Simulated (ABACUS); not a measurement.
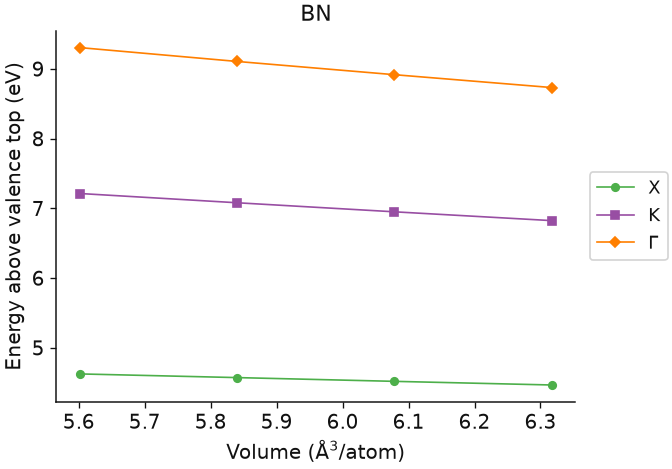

Lowest conduction level at each named k point, counted from the valence-band top at Γ.

System: zincblende BN, space group F-43m (No. 216), 2 atoms in the primitive cell. The cell is scaled uniformly. Method: TM, SG15 ONCV 1.2 PBE, no spin polarisation, no spin-orbit coupling, 8×8×8 k mesh, 1320 eV cutoff, Fermi-Dirac smearing of 0.05 eV (ABACUS 3.10.1).

Question: How does each level move from 5.60 Å³/atom to 6.32 Å³/atom?

Answer: X falls by 0.16 eV, K falls by 0.39 eV and Γ falls by 0.58 eV.

Question: What are the deformation potentials dE/d ln V?

Answer: Straight lines against ln V have slopes of −1.3 eV at X, −3.2 eV at K and −4.8 eV at Γ.

Question: Which of these conduction levels is lowest, and does that change?

Answer: The lowest is the one at X, over the whole range, so among these points the gap stays indirect.

The values:
```
      volume  X (eV)  K (eV)  Γ (eV)
5.60 Å³/atom    4.63    7.21    9.31
5.84 Å³/atom    4.57    7.08    9.11
6.08 Å³/atom    4.52    6.95    8.92
6.32 Å³/atom    4.47    6.82    8.73
```

The potentials were made for another functional. The usual form of BN is layered hexagonal.

Time and hardware: 4 timed runs behind this (TM equation of state; inputs of 2 atoms) took 4.6 to 7.6 s of wall time each, on 4 MPI ranks of Intel Xeon Platinum 8375C (Ice Lake). The hosts were shared with other jobs.
